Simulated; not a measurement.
System: C (space group C2/m).

Method: plane-wave DFT, no spin polarisation; energies at scaled volumes of the given cell, shape and fractions fixed, counted from the fit's minimum, third-order Birch-Murnaghan fit. All runs: no spin polarisation.

occupations Fermi–Dirac; smearing width 0.05 eV; potentials built-in PAW; wave cutoff 420 eV; density cutoff 1680 eV.

Settings that differ: LDA: k mesh 13×13×8; PBEsol: k mesh 13×13×8; HSE06: k mesh 8×8×4.

What does the calculation give for the energy against volume, with one curve for each functional? The cases: LDA; PBEsol; HSE06.

The fitted equilibrium volumes, smallest first, are LDA 9.015, HSE06 9.092, PBEsol 9.183 Å³/atom. The fitted bulk moduli, smallest first, are PBEsol 269.0, LDA 278.9, HSE06 282.5 GPa.

LDA:
| volume (Å³/atom) | energy (meV/atom) |
| --- | --- |
| 8.6036 | 17.58 |
| 8.7866 | 5.25 |
| 8.9697 | 0.22 |
| 9.1527 | 1.77 |
| 9.3358 | 9.39 |
| 9.5188 | 22.52 |
| 9.7019 | 40.67 |

PBEsol:
| volume (Å³/atom) | energy (meV/atom) |
| --- | --- |
| 8.6036 | 33.92 |
| 8.7866 | 15.38 |
| 8.9697 | 4.33 |
| 9.1527 | 0.08 |
| 9.3358 | 2.07 |
| 9.5188 | 9.75 |
| 9.7019 | 22.61 |

HSE06:
| volume (Å³/atom) | energy (meV/atom) |
| --- | --- |
| 8.6036 | 25.07 |
| 8.7866 | 9.49 |
| 8.9697 | 1.48 |
| 9.1527 | 0.35 |
| 9.3358 | 5.56 |
| 9.5188 | 16.54 |
| 9.7019 | 32.76 |

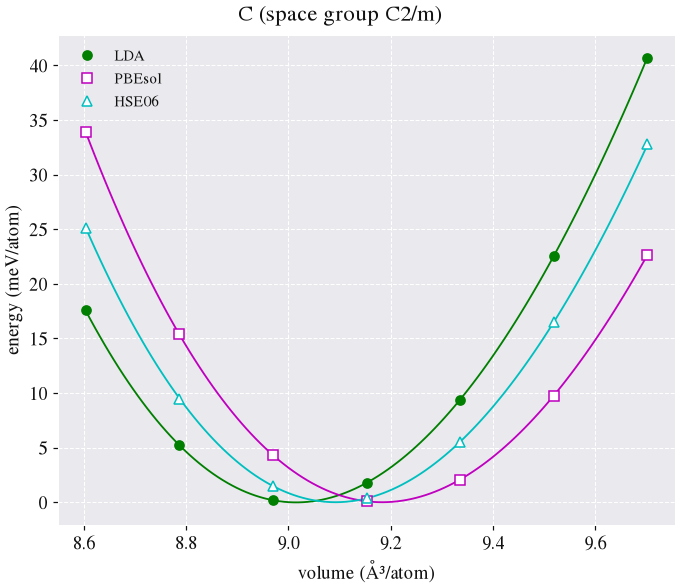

Caveats: coarse k mesh (HSE06); the atomic fractions, and in a volume scan the shape, are frozen while scaling, which makes layered, chain and framework solids too stiff.

Run times: 24 timed runs behind this (inputs of 2 atoms) took 1.5 to 56 s of wall time each (median 2.8 s), on 2 threads of AMD EPYC 7R13 (Zen 3) or Intel Xeon at 2.7 GHz, plus one NVIDIA H100 GPU for 7 of the runs. Among them: PBEsol single point (7 runs), 1.5 to 3.1 s each on 2 threads; HSE06 equation of state, 56 s on 2 threads. This isn't a like-for-like benchmark. The hosts were shared, and the program was a development build.
